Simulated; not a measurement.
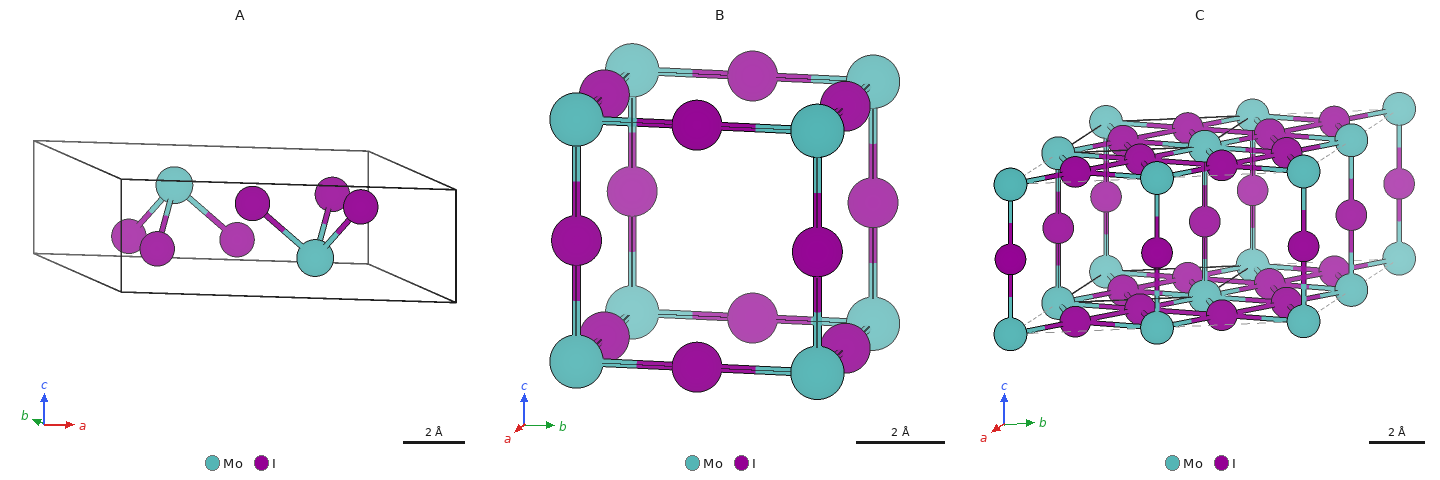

Three structures of MoI3, each relaxed to rest (conventional cells in solid outline, small ones repeated, each panel with its own scale). Method: DFT PBE, scalar-relativistic, plane waves, PAW, with collinear spins.

### Name the structure in each panel.

A: 8 atoms a cell on a primitive hexagonal lattice, P6_3/mmc; B: ReO₃ type, Pm-3m; C: 4 atoms a cell on a primitive hexagonal lattice, P6/mmm.

### Rank them by energy, lowest first.

A, then B (+172 meV/atom) and C (+358 meV/atom), energies at zero smearing.

### Collect the results in a table.

| panel | structure | E − E(lowest) (meV/atom) | volume (Å³/atom) | gap (eV) |
| --- | --- | --- | --- | --- |
| A | P6_3/mmc | 0 | 52.5 | metal |
| B | Pm-3m | 172 | 45.1 | metal |
| C | P6/mmm | 358 | 36.9 | metal |

Some of these may be structure types tried for this composition rather than known phases, and the most stable form need not be among them. Gaps are taken on the k-mesh, the band path or extra points of each run.

Timing: 3 timed runs behind this (PBE cell relaxation; inputs of 4 to 8 atoms) took 84 s to 52 min of wall time each, on one thread of Arm Neoverse V1 or Intel Xeon Platinum 8259CL (Skylake/Cascade Lake). The hosts were shared, and the program was a development build.
